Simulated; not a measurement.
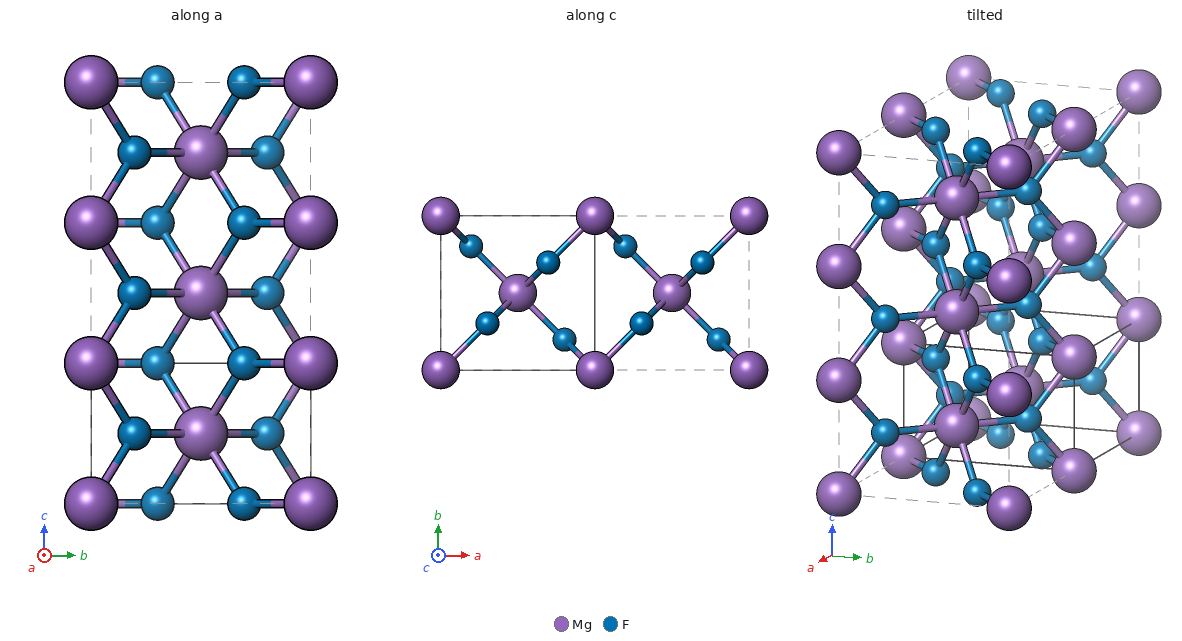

We look at a ball-and-stick model of the crystal along the a axis, along the c axis and slightly off an axis. Solid lines give the conventional unit cell, repeated here 2×1×3 times. Cell: a = 4.714 Å, b = 4.714 Å, c = 3.016 Å, α = 90.00°, β = 90.00°, γ = 90.00°.

Description:

- The stoichiometry is MgF₂.
- The lattice is primitive tetragonal and the space group P4_2/mnm (No. 136).
- The arrangement is known as rutile.
- Counting shared atoms by their share gives 2 Mg, 4 F, or 6 atoms.
- Each Mg has six F in a distorted octahedral arrangement at about 2.0 Å. About every F there are three Mg at about 2.0 Å.
- The bonds build a three-dimensional framework.

Provenance: a structure as deposited in the Crystallography Open Database. The cell was then strained or its atoms displaced on purpose. A calculation with the program used it as input.

The run behind this (6 atoms in its input) took 7.2 s (wall time) on 2 threads of Arm Neoverse V1, with a peak memory of 0.59 GiB. The host was shared, so the time is rough. The program was a development build.
